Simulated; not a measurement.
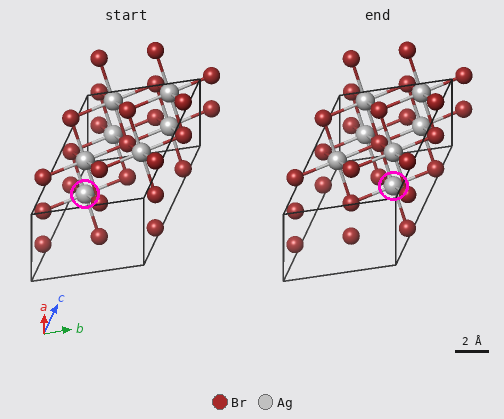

The two relaxed end points of a path for a defect cell of composition Ag₇Br₈ with an Ag vacancy (15 atoms in the cell). The picture is a ball-and-stick view of the reduced simulation cell (origin moved), seen from a free direction. The moving atom is ringed, with any periodic copies. Lengths and directions refer to the drawn axes. Bonds to atoms that aren't drawn are left out.

Computed with DFT, PAW plane waves, PBE.

Input
```yaml
crystal:
  lattice:
    - [0.0, 5.726554, 5.726554]
    - [5.726554, 0.0, 5.726554]
    - [5.726554, 5.726554, 0.0]
  atoms:
    - { symbol: Br, position: [0.24839169, 0.25372432, 0.24899541] }
    - { symbol: Ag, position: [0.0017832, -0.00207613, -0.00342384] }
    - { symbol: Br, position: [0.24851022, 0.25126265, 0.75112419] }
    - { symbol: Ag, position: [0.00039183, -0.00278916, 0.50418194] }
    - { symbol: Br, position: [0.24713673, 0.755884, 0.25196261] }
    - { symbol: Ag, position: [0.0046948, 0.49943258, 0.00158745] }
    - { symbol: Br, position: [0.2512201, 0.75372477, 0.7432951] }
    - { symbol: Ag, position: [0.00340273, 0.49733842, 0.49941427] }
    - { symbol: Br, position: [0.74795193, 0.24825513, 0.25281874] }
    - { symbol: Ag, position: [0.49645532, 0.00436582, -0.00117467] }
    - { symbol: Br, position: [0.75503083, 0.25249708, 0.75068564] }
    - { symbol: Br, position: [0.74957873, 0.75360513, 0.24731844] }
    - { symbol: Ag, position: [0.5017254, 0.50100791, -0.00427522] }
    - { symbol: Br, position: [0.75028056, 0.75280342, 0.74869093] }
    - { symbol: Ag, position: [0.50483185, 0.49762751, 0.49754884] }
kpoints:
  mp_grid: { grid: [2, 2, 2] }
magnetization:
  spin_polarized: false
scf:
  occupations: { method: cold, width: 0.15 }
hamiltonian:
  pseudopotentials: { kind: paw }
  xc: pbe
basis:
  ecutwfc: 420
neb:
  images: 3
  relax_end_points: true
  climbing: true
  f_tol: 0.05
  max_iterations: 40
  order_check: false
  final_atoms:
    - { symbol: Br, position: [0.24839169, 0.25372432, 0.24899541] }
    - { symbol: Ag, position: [0.0017832, -0.00207613, -0.00342384] }
    - { symbol: Br, position: [0.24851022, 0.25126265, 0.75112419] }
    - { symbol: Ag, position: [0.00039183, -0.00278916, 0.50418194] }
    - { symbol: Br, position: [0.24713673, 0.755884, 0.25196261] }
    - { symbol: Ag, position: [0.0046948, 0.49943258, 0.00158745] }
    - { symbol: Br, position: [0.2512201, 0.75372477, 0.7432951] }
    - { symbol: Ag, position: [0.00340273, 0.49733842, 0.49941427] }
    - { symbol: Br, position: [0.74795193, 0.24825513, 0.25281874] }
    - { symbol: Ag, position: [0.49645532, 0.00436582, -0.00117467] }
    - { symbol: Br, position: [0.75503083, 0.25249708, 0.75068564] }
    - { symbol: Br, position: [0.74957873, 0.75360513, 0.24731844] }
    - { symbol: Ag, position: [0.5017254, 0.50100791, -0.00427522] }
    - { symbol: Br, position: [0.75028056, 0.75280342, 0.74869093] }
    - { symbol: Ag, position: [0.5026946, 0.99590348, 0.49854094] }
```

Run as
```bash
dft run input.yaml --threads 4 --pin off --max-ram 8192MiB --backend cpu --events-out ev --progress --plain --runs-dir out
```

What barrier does the band find between them, and by what path?

The barrier is about 0.39 eV in both directions, with image 2 at the top; the ends have the same energy. It is a vacancy jump: a nearby atom moves into the empty site and leaves its own site empty. An Ag atom travels furthest, 4.05 Å from end to end, along +b, on a straight line. At the highest image its nearest neighbour (Br) is 2.45 Å away, against 2.86 Å at the start, and the surrounding atoms stand up to 0.44 Å off the mean of their end positions. The band converged in 7 iterations, with a climbing image at the top.

Energies of the converged images:

| image | path (Å) | E (eV) |
| --- | --- | --- |
| 0 | 0.00 | 0.000 |
| 1 | 1.13 | 0.273 |
| 2 | 2.24 | 0.386 |
| 3 | 3.36 | 0.273 |
| 4 | 4.49 | 0.000 |

The geometry at the top of the path:

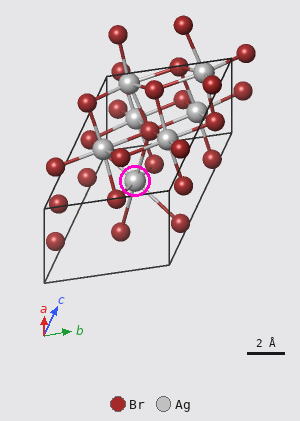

Limits of the set-up: the cell has an odd number of electrons but was run without spin polarisation; the k-point mesh may be coarse for a cell with partly filled bands; the periodic images lie only 8.1 Å apart, so the values are limited by the cell's size.

Cost: 2.3 min on 4 threads of Intel(R) Xeon(R) Platinum 8488C (Sapphire Rapids), with other jobs on the host, peak memory 1.8 GiB.
